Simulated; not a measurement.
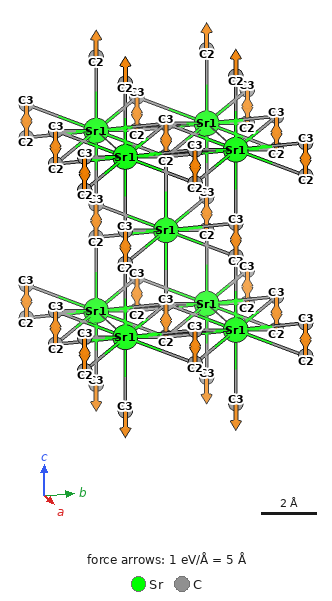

A changed version of crystalline SrC₂ (built on the database structure type) at its r2SCAN-relaxed geometry, with the computed forces as orange arrows. The picture is a ball-and-stick view of the conventional cell (2 times the calculation's cell), seen slightly off an axis. Lengths and directions refer to the drawn axes.

Method: DFT, HSE06, plane waves, PAW. (plane-wave cutoff 420 eV; k-point mesh 6 × 6 × 6; occupations fixed; no spin polarisation)

Q: Where do the forces point?

A: The cell is strained by +2.1 % along b and none across it (volume +2.1 %). The atoms were relaxed with r2SCAN under that strain, and this is a single point on that geometry. Energy change: +1.9 meV per atom. The pressure goes from −0.3 to −1.2 GPa. The principal stresses (compression positive) are −0.4 GPa along a, −1.5 GPa along c, −1.6 GPa along b. The largest forces, 0.21 eV/Å, act on C2 and C3; on C2 it points along +c. Among the bonded contacts that change: C–Sr 2.967 → 2.997 Å. The space group (tolerance 0.01 Å) goes from I4/mmm (No. 139) to Immm (No. 71).

Run times: of two timed runs behind this (HSE06 single point; inputs of 3 atoms), the shorter needed 39 s of wall time and the longer 48 s, on 4 threads of Arm Neoverse V1. Launch command: `dft run input.yaml --threads 4 --pin off --max-ram 4608MiB --backend cpu --events-out ev --progress --plain --runs-dir out`. The hosts were shared, and the program was a development build.
